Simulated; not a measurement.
## Run report: InSb, geometry relaxation (part 1 of 2)

InSb (Imm2, 2 atoms in the cell), computed with DFT PBE, scalar-relativistic, plane waves, PAW, no spin polarisation.

The structure derives from a Materials Project entry.

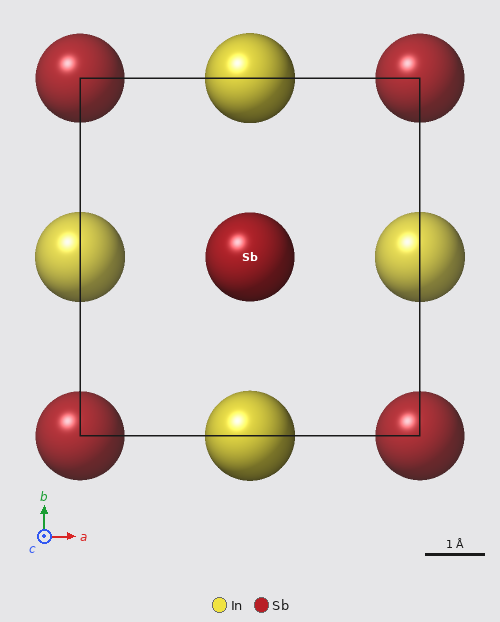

Fig. 1: The input geometry (spheres-only view of the cell 2 times as large as that of the calculation, set on its symmetry axes, along the c axis).

Input
```yaml
crystal:
  lattice:
    - [-2.926539, 3.079436, 1.580396]
    - [2.926539, -3.079436, 1.580396]
    - [2.926539, 3.079436, -1.580396]
  atoms:
    - { symbol: In, position: [0.597661, 0.097661, 0.5] }
    - { symbol: Sb, position: [0.151513, 0.151513, 0.0] }
basis:
  ecutwfc: 420
kpoints:
  mp_grid: { grid: [16, 16, 16] }
hamiltonian:
  xc: pbe
scf:
  occupations: { method: gaussian, width: 0.1 }
output:
  forces: true
  stress: true
  eigenvalues: true
  write_density: true
  write_potential: true
  elf: true
  volumetric_format: npy
relax:
  adjacent_minimum: "off"
  f_tol: 0.005
  max_steps: 80
  cell: { stress_tol: 0.05 }
```

Machine: 2 threads of Arm Neoverse V1, 24 GiB of memory available, shared host.

Launched with:
```bash
dft run input.yaml --threads 2 --pin off --max-ram 5120MiB --backend cpu --events-out ev --progress --plain --runs-dir out
```

What the program printed
```
Engine: dft, aarch64-unknown-linux-gnu
Pseudopotentials: kind: paw
Pseudopotential: In, paw, valence charge 13, recommended cutoff 420 eV (normal), In.paw
Pseudopotential: Sb, paw, valence charge 15, recommended cutoff 420 eV (normal), Sb.paw
Functional definition: PBE
  parameter kappa = 0.804
  parameter beta = 0.06672455060314922
  exchange = pbe_x(kappa = kappa, mu = beta*pi^2/3)
  correlation = pbe_c(beta = beta)
Crystal: 2 atoms, lattice volume = 56.971 Å³
Basis set: ecut = 420 eV, 1131 PW (Γ), exchange–correlation on 64×64×64 points (8 copies of the dense FFT grid, shifted against one another)
Bands: 18, of which v1, the nominal top of the filled ones, is band 14 counted from 1 (13 counted from 0)
Symmetry: 4 space group operations
Space group: Imm2 (ITA 44), of the structure as read, at distance tolerance 3.8e-5 Å
k-points: 621 of 4096 (time reversal used)
Non-local potential: In, projectors of the file, l = 0: 2, l = 1: 2, l = 2: 2, l = 3: 2
Non-local potential: Sb, projectors of the file, l = 0: 2, l = 1: 2, l = 2: 2, l = 3: 2
PAW form: soft (Blöchl's): semilocal exchange-correlation on the pseudo side does not see the compensation charge
PAW one-centre angular grid: In, 590 points (default); XC on 64 Gauss nodes
PAW one-centre angular grid: Sb, 590 points (default); XC on 64 Gauss nodes
Initial density: superposition of atomic densities (neutral atoms: chi_scale 0, normalization atom), corrected by the library's trained network
Initial wavefunctions: pseudopotential atomic-orbital guess
Functional: x = pbe(κ = 0.804, μ = 0.2195149727645171), c = pbe(β = 0.06672455060314922)
SCF iter   1: F=—  HF=-12082.313521 eV  |F-HF|=—  |Δ(HF+E_count)|=         —  Δρ=9.96e-4  dr2=5.27e-4  ethr=1.77e-3  ⟨swp⟩=5.6  Hψ=55561  notcnv=0
preconditioner: auto → Kerker (q_TF=auto, 2.424 Å⁻¹)  [metal: Δε(μ)=0.007 eV  Ē_g=13.780 eV  σ=0.100 eV  W_gap=0.04  n_scr=16 (ndim 8)  ℏωp=20.9 eV  f_vac=0.000  D(μ)=0.85/eV (n_scr^D=4)]
SCF iter   2: F=—  HF=-12082.311939 eV  |F-HF|=—  |Δ(HF+E_count)|=   1.58e-3  Δρ=7.06e-4  dr2=3.33e-4  ethr=1.88e-6  ⟨swp⟩=2.1  Hψ=24489  notcnv=0
SCF iter   3: F=—  HF=-12082.311880 eV  |F-HF|=—  |Δ(HF+E_count)|=   5.92e-5  Δρ=3.28e-4  dr2=8.59e-5  ethr=1.19e-6  ⟨swp⟩=2.4  Hψ=20044  notcnv=0
SCF iter   4: F=—  HF=-12082.311875 eV  |F-HF|=—  |Δ(HF+E_count)|=   4.91e-6  Δρ=1.47e-4  dr2=7.18e-6  ethr=3.07e-7  ⟨swp⟩=2.1  Hψ=19270  notcnv=0
SCF iter   5: F=—  HF=-12082.311872 eV  |F-HF|=—  |Δ(HF+E_count)|=   2.79e-6  Δρ=4.92e-5  dr2=9.11e-7  ethr=2.57e-8  ⟨swp⟩=2.0  Hψ=18807  notcnv=0
SCF iter   6: F=-12082.311872 eV  HF=-12082.311872 eV  |F-HF|=1.60e-8  |Δ(HF+E_count)|=   2.41e-7  Δρ=7.76e-6  dr2=4.55e-8  ethr=3.57e-10  ⟨swp⟩=8.1  Hψ=76070  notcnv=0
SCF 1 converged in 6 iterations: F = -12082.311872 eV  dr2 = 4.55e-8
  greatest PAW one-centre occupation: 0.996 electrons in one spin orbital (limit 2), on the Sb atom at site 1 (counted from 0), in its partial waves of l = 2
relax step   1: F+E_penalty+E_count = -12082.31187189 eV  Δ(F+E_penalty+E_count) = +0.000e0 eV  max|allowed force component| = 1.959e-2 eV/Å  Δτ_max = 0.0000 Å  P = -0.221 GPa  Ω = 56.971 Å³  (6 SCF iters, dr2 threshold 1.00e-7 eV, accepted)
Crystal: 2 atoms, lattice volume = 56.548 Å³
Basis set: ecut = 420 eV, 1107 PW (Γ), exchange–correlation on 64×64×64 points (8 copies of the dense FFT grid, shifted against one another)
Initial density: handed on by an earlier stage of this run
Initial wavefunctions: those handed on with the density
iter 1 solved again at ethr=1.63e-6 eV; its pass at ethr=3.10e-3 eV (dr2=4.56e-4 eV) is discarded
SCF iter   1: F=—  HF=-12082.322030 eV  |F-HF|=—  |Δ(HF+E_count)|=         —  Δρ=7.74e-4  dr2=4.70e-4  ethr=1.63e-6  ⟨swp⟩=2.0  Hψ=76672  notcnv=0
preconditioner: auto → Kerker (q_TF=auto, 2.427 Å⁻¹)  [metal: Δε(μ)=0.001 eV  Ē_g=13.808 eV  σ=0.100 eV  W_gap=0.00  n_scr=16 (ndim 8)  ℏωp=20.9 eV  f_vac=0.000  D(μ)=0.91/eV (n_scr^D=4)]
SCF iter   2: F=—  HF=-12082.321972 eV  |F-HF|=—  |Δ(HF+E_count)|=   5.80e-5  Δρ=5.12e-4  dr2=2.22e-4  ethr=1.63e-6  ⟨swp⟩=1.0  Hψ=11178  notcnv=0
SCF iter   3: F=—  HF=-12082.321923 eV  |F-HF|=—  |Δ(HF+E_count)|=   4.94e-5  Δρ=6.10e-5  dr2=2.21e-6  ethr=7.93e-7  ⟨swp⟩=2.0  Hψ=12902  notcnv=0
SCF iter   4: F=—  HF=-12082.321926 eV  |F-HF|=—  |Δ(HF+E_count)|=   3.26e-6  Δρ=2.17e-5  dr2=2.87e-7  ethr=7.14e-10  ⟨swp⟩=11.3  Hψ=93369  notcnv=0
SCF iter   5: F=-12082.321926 eV  HF=-12082.321926 eV  |F-HF|=7.42e-9  |Δ(HF+E_count)|=   1.27e-7  Δρ=5.33e-6  dr2=2.03e-8  ethr=7.14e-10  ⟨swp⟩=8.6  Hψ=65940  notcnv=0
SCF 2 converged in 5 iterations: F = -12082.321926 eV  dr2 = 2.03e-8
relax step   2: F+E_penalty+E_count = -12082.32192635 eV  Δ(F+E_penalty+E_count) = -1.005e-2 eV  max|allowed force component| = 1.885e-2 eV/Å  Δτ_max = 0.0069 Å  P = +0.041 GPa  Ω = 56.548 Å³  energy of the carried Pulay correction = +9.966e-5 eV  (5 SCF iters, dr2 threshold 2.00e-7 eV, accepted)
Crystal: 2 atoms, lattice volume = 56.649 Å³
Basis set: ecut = 420 eV, 1119 PW (Γ), exchange–correlation on 64×64×64 points (8 copies of the dense FFT grid, shifted against one another)
iter 1 solved again at ethr=2.16e-6 eV; its pass at ethr=3.10e-3 eV (dr2=6.04e-4 eV) is discarded
SCF iter   1: F=—  HF=-12082.327471 eV  |F-HF|=—  |Δ(HF+E_count)|=         —  Δρ=9.90e-4  dr2=6.19e-4  ethr=2.16e-6  ⟨swp⟩=2.0  Hψ=76654  notcnv=0
preconditioner: auto → Kerker (q_TF=auto, 2.426 Å⁻¹)  [metal: Δε(μ)=0.007 eV  Ē_g=13.802 eV  σ=0.100 eV  W_gap=0.04  n_scr=16 (ndim 8)  ℏωp=20.9 eV  f_vac=0.000  D(μ)=0.89/eV (n_scr^D=4)]
SCF iter   2: F=—  HF=-12082.327396 eV  |F-HF|=—  |Δ(HF+E_count)|=   7.52e-5  Δρ=6.08e-4  dr2=2.76e-4  ethr=2.16e-6  ⟨swp⟩=1.0  Hψ=11178  notcnv=0
SCF iter   3: F=—  HF=-12082.327349 eV  |F-HF|=—  |Δ(HF+E_count)|=   4.66e-5  Δρ=9.05e-5  dr2=7.51e-6  ethr=9.85e-7  ⟨swp⟩=2.0  Hψ=13381  notcnv=0
SCF iter   4: F=—  HF=-12082.327350 eV  |F-HF|=—  |Δ(HF+E_count)|=   3.10e-7  Δρ=2.91e-5  dr2=5.38e-7  ethr=2.68e-8  ⟨swp⟩=2.1  Hψ=15347  notcnv=0
SCF iter   5: F=-12082.327350 eV  HF=-12082.327350 eV  |F-HF|=1.05e-8  |Δ(HF+E_count)|=   1.77e-7  Δρ=7.56e-6  dr2=4.01e-8  ethr=7.14e-10  ⟨swp⟩=10.1  Hψ=82282  notcnv=0
SCF 3 converged in 5 iterations: F = -12082.327350 eV  dr2 = 4.01e-8
relax step   3: F+E_penalty+E_count = -12082.32734976 eV  Δ(F+E_penalty+E_count) = -5.423e-3 eV  max|allowed force component| = 5.267e-3 eV/Å  Δτ_max = 0.0167 Å  P = -0.096 GPa  Ω = 56.649 Å³  energy of the carried Pulay correction = +7.589e-5 eV  (5 SCF iters, dr2 threshold 2.00e-7 eV, accepted)
Crystal: 2 atoms, lattice volume = 56.180 Å³
Basis set: ecut = 420 eV, 1099 PW (Γ), exchange–correlation on 64×64×64 points (8 copies of the dense FFT grid, shifted against one another)
iter 1 solved again at ethr=1.43e-6 eV; its pass at ethr=3.10e-3 eV (dr2=3.99e-4 eV) is discarded
SCF iter   1: F=—  HF=-12082.328160 eV  |F-HF|=—  |Δ(HF+E_count)|=         —  Δρ=7.90e-4  dr2=3.97e-4  ethr=1.43e-6  ⟨swp⟩=2.0  Hψ=76748  notcnv=0
preconditioner: auto → Kerker (q_TF=auto, 2.429 Å⁻¹)  [metal: Δε(μ)=0.008 eV  Ē_g=13.842 eV  σ=0.100 eV  W_gap=0.05  n_scr=16 (ndim 8)  ℏωp=21.0 eV  f_vac=0.000  D(μ)=0.75/eV (n_scr^D=4)]
SCF iter   2: F=—  HF=-12082.328113 eV  |F-HF|=—  |Δ(HF+E_count)|=   4.73e-5  Δρ=4.94e-4  dr2=1.76e-4  ethr=1.42e-6  ⟨swp⟩=1.0  Hψ=11178  notcnv=0
SCF iter   3: F=—  HF=-12082.328083 eV  |F-HF|=—  |Δ(HF+E_count)|=   2.96e-5  Δρ=7.42e-5  dr2=4.72e-6  ethr=6.30e-7  ⟨swp⟩=2.1  Hψ=13984  notcnv=0
SCF iter   4: F=—  HF=-12082.328083 eV  |F-HF|=—  |Δ(HF+E_count)|=   4.47e-8  Δρ=2.32e-5  dr2=3.42e-7  ethr=1.69e-8  ⟨swp⟩=2.3  Hψ=15556  notcnv=0
SCF iter   5: F=-12082.328084 eV  HF=-12082.328084 eV  |F-HF|=1.01e-8  |Δ(HF+E_count)|=   1.17e-7  Δρ=6.50e-6  dr2=2.79e-8  ethr=7.14e-10  ⟨swp⟩=9.8  Hψ=79476  notcnv=0
SCF 4 converged in 5 iterations: F = -12082.328084 eV  dr2 = 2.79e-8
relax step   4: F+E_penalty+E_count = -12082.32808353 eV  Δ(F+E_penalty+E_count) = -7.338e-4 eV  max|allowed force component| = 1.197e-2 eV/Å  Δτ_max = 0.0112 Å  P = +0.310 GPa  Ω = 56.180 Å³  energy of the carried Pulay correction = +1.871e-4 eV  (5 SCF iters, dr2 threshold 2.00e-7 eV, accepted)
Crystal: 2 atoms, lattice volume = 56.442 Å³
iter 1 solved again at ethr=8.82e-6 eV; its pass at ethr=3.10e-3 eV (dr2=2.47e-3 eV) is discarded
SCF iter   1: F=—  HF=-12082.329520 eV  |F-HF|=—  |Δ(HF+E_count)|=         —  Δρ=2.88e-3  dr2=2.46e-3  ethr=8.82e-6  ⟨swp⟩=2.0  Hψ=72128  notcnv=0
preconditioner: auto → Kerker (q_TF=auto, 2.427 Å⁻¹)  [metal: Δε(μ)=0.002 eV  Ē_g=13.836 eV  σ=0.100 eV  W_gap=0.01  n_scr=16 (ndim 8)  ℏωp=21.0 eV  f_vac=0.000  D(μ)=0.69/eV (n_scr^D=0)]
SCF iter   2: F=—  HF=-12082.329158 eV  |F-HF|=—  |Δ(HF+E_count)|=   3.62e-4  Δρ=1.55e-3  dr2=7.77e-4  ethr=8.79e-6  ⟨swp⟩=2.0  Hψ=13861  notcnv=0
SCF iter   3: F=—  HF=-12082.329193 eV  |F-HF|=—  |Δ(HF+E_count)|=   3.49e-5  Δρ=3.15e-4  dr2=4.87e-5  ethr=2.77e-6  ⟨swp⟩=2.1  Hψ=14248  notcnv=0
SCF iter   4: F=—  HF=-12082.329204 eV  |F-HF|=—  |Δ(HF+E_count)|=   1.13e-5  Δρ=4.48e-5  dr2=1.10e-6  ethr=1.74e-7  ⟨swp⟩=1.9  Hψ=15877  notcnv=0
SCF iter   5: F=-12082.329205 eV  HF=-12082.329205 eV  |F-HF|=1.07e-8  |Δ(HF+E_count)|=   4.30e-7  Δρ=1.15e-5  dr2=8.40e-8  ethr=7.14e-10  ⟨swp⟩=10.3  Hψ=86668  notcnv=0
SCF 5 converged in 5 iterations: F = -12082.329205 eV  dr2 = 8.40e-8
  Residual-converged pass: ⟨swp⟩=1.0  Hψ=13687  notcnv=0  max |occ|·‖R‖ = 7.1e-9 eV (tolerance 1.0e-8 eV)  dr2=8.40e-8  dr2_onsite=5.55e-9  max |Δocc| = 8.3e-10
relax step   5: F+E_penalty+E_count = -12082.32920476 eV  Δ(F+E_penalty+E_count) = -1.121e-3 eV  max|allowed force component| = 5.188e-3 eV/Å  Δτ_max = 0.0665 Å  P = +0.040 GPa  Ω = 56.442 Å³  energy of the carried Pulay correction = +1.248e-4 eV  (5 SCF iters, dr2 threshold 2.00e-7 eV, accepted)
Crystal: 2 atoms, lattice volume = 56.502 Å³
Basis set: ecut = 420 eV, 1103 PW (Γ), exchange–correlation on 64×64×64 points (8 copies of the dense FFT grid, shifted against one another)
iter 1 solved again at ethr=3.37e-6 eV; its pass at ethr=3.10e-3 eV (dr2=9.44e-4 eV) is discarded
SCF iter   1: F=—  HF=-12082.329479 eV  |F-HF|=—  |Δ(HF+E_count)|=         —  Δρ=1.80e-3  dr2=9.79e-4  ethr=3.37e-6  ⟨swp⟩=2.5  Hψ=69489  notcnv=0
preconditioner: auto → Kerker (q_TF=auto, 2.427 Å⁻¹)  [metal: Δε(μ)=0.004 eV  Ē_g=13.834 eV  σ=0.100 eV  W_gap=0.02  n_scr=16 (ndim 8)  ℏωp=21.0 eV  f_vac=0.000  D(μ)=0.66/eV (n_scr^D=0)]
SCF iter   2: F=—  HF=-12082.329343 eV  |F-HF|=—  |Δ(HF+E_count)|=   1.37e-4  Δρ=9.73e-4  dr2=3.11e-4  ethr=3.37e-6  ⟨swp⟩=2.0  Hψ=14095  notcnv=0
SCF iter   3: F=—  HF=-12082.329358 eV  |F-HF|=—  |Δ(HF+E_count)|=   1.49e-5  Δρ=2.01e-4  dr2=1.97e-5  ethr=1.11e-6  ⟨swp⟩=2.0  Hψ=13992  notcnv=0
SCF iter   4: F=—  HF=-12082.329362 eV  |F-HF|=—  |Δ(HF+E_count)|=   3.92e-6  Δρ=2.82e-5  dr2=4.29e-7  ethr=7.03e-8  ⟨swp⟩=1.2  Hψ=11678  notcnv=0
SCF iter   5: F=—  HF=-12082.329362 eV  |F-HF|=—  |Δ(HF+E_count)|=   8.58e-8  Δρ=8.66e-6  dr2=3.60e-8  ethr=1.18e-10  ⟨swp⟩=10.0  Hψ=82814  notcnv=0
SCF iter   6: F=-12082.329362 eV  HF=-12082.329362 eV  |F-HF|=2.18e-9  |Δ(HF+E_count)|=  1.09e-11  Δρ=2.63e-6  dr2=5.16e-9  ethr=1.18e-10  ⟨swp⟩=8.0  Hψ=62777  notcnv=0
SCF 6 converged in 6 iterations: F = -12082.329362 eV  dr2 = 5.16e-9
relax step   6: F+E_penalty+E_count = -12082.32936175 eV  Δ(F+E_penalty+E_count) = -1.570e-4 eV  max|allowed force component| = 1.362e-3 eV/Å  Δτ_max = 0.0410 Å  P = -0.019 GPa  Ω = 56.502 Å³  energy of the carried Pulay correction = +1.106e-4 eV  (6 SCF iters, dr2 threshold 3.30e-8 eV, accepted)
Crystal: 2 atoms, lattice volume = 56.475 Å³
Basis set: ecut = 420 eV, 1091 PW (Γ), exchange–correlation on 64×64×64 points (8 copies of the dense FFT grid, shifted against one another)
iter 1 solved again at ethr=5.25e-8 eV; its pass at ethr=3.10e-3 eV (dr2=1.47e-5 eV) is discarded
SCF iter   1: F=—  HF=-12082.329401 eV  |F-HF|=—  |Δ(HF+E_count)|=         —  Δρ=1.82e-4  dr2=1.35e-5  ethr=5.25e-8  ⟨swp⟩=3.0  Hψ=73738  notcnv=0
preconditioner: auto → Kerker (q_TF=auto, 2.427 Å⁻¹)  [metal: Δε(μ)=0.002 eV  Ē_g=13.834 eV  σ=0.100 eV  W_gap=0.01  n_scr=16 (ndim 8)  ℏωp=21.0 eV  f_vac=0.000  D(μ)=0.67/eV (n_scr^D=0)]
SCF iter   2: F=—  HF=-12082.329400 eV  |F-HF|=—  |Δ(HF+E_count)|=   8.40e-7  Δρ=1.08e-4  dr2=5.55e-6  ethr=4.84e-8  ⟨swp⟩=1.0  Hψ=11178  notcnv=0
SCF iter   3: F=—  HF=-12082.329400 eV  |F-HF|=—  |Δ(HF+E_count)|=   1.79e-7  Δρ=1.87e-5  dr2=2.55e-7  ethr=1.98e-8  ⟨swp⟩=2.0  Hψ=16780  notcnv=0
SCF iter   4: F=-12082.329400 eV  HF=-12082.329400 eV  |F-HF|=3.05e-9  |Δ(HF+E_count)|=   1.02e-8  Δρ=3.55e-6  dr2=8.21e-9  ethr=1.63e-10  ⟨swp⟩=9.5  Hψ=75642  notcnv=0
SCF 7 converged in 4 iterations: F = -12082.329400 eV  dr2 = 8.21e-9
relax step   7: F+E_penalty+E_count = -12082.32940018 eV  Δ(F+E_penalty+E_count) = -3.843e-5 eV  max|allowed force component| = 4.341e-4 eV/Å  Δτ_max = 0.0033 Å  P = +0.001 GPa  Ω = 56.475 Å³  energy of the carried Pulay correction = +1.171e-4 eV  (4 SCF iters, dr2 threshold 4.58e-8 eV, accepted)
Crystal: 2 atoms, lattice volume = 56.476 Å³
iter 1 solved again at ethr=3.69e-8 eV; its pass at ethr=3.10e-3 eV (dr2=1.03e-5 eV) is discarded
SCF iter   1: F=—  HF=-12082.329456 eV  |F-HF|=—  |Δ(HF+E_count)|=         —  Δρ=1.77e-4  dr2=1.01e-5  ethr=3.69e-8  ⟨swp⟩=3.0  Hψ=69998  notcnv=0
preconditioner: auto → Kerker (q_TF=auto, 2.427 Å⁻¹)  [metal: Δε(μ)=0.010 eV  Ē_g=13.834 eV  σ=0.100 eV  W_gap=0.06  n_scr=16 (ndim 8)  ℏωp=21.0 eV  f_vac=0.000  D(μ)=0.67/eV (n_scr^D=0)]
SCF iter   2: F=—  HF=-12082.329455 eV  |F-HF|=—  |Δ(HF+E_count)|=   9.23e-7  Δρ=9.72e-5  dr2=3.41e-6  ethr=3.62e-8  ⟨swp⟩=2.0  Hψ=13265  notcnv=0
SCF iter   3: F=—  HF=-12082.329455 eV  |F-HF|=—  |Δ(HF+E_count)|=   1.00e-7  Δρ=1.96e-5  dr2=2.08e-7  ethr=1.22e-8  ⟨swp⟩=2.5  Hψ=15765  notcnv=0
SCF iter   4: F=-12082.329455 eV  HF=-12082.329455 eV  |F-HF|=3.82e-11  |Δ(HF+E_count)|=   2.72e-8  Δρ=2.94e-6  dr2=4.70e-9  ethr=1.72e-10  ⟨swp⟩=9.3  Hψ=75231  notcnv=0
SCF 8 converged in 4 iterations: F = -12082.329455 eV  dr2 = 4.70e-9
```
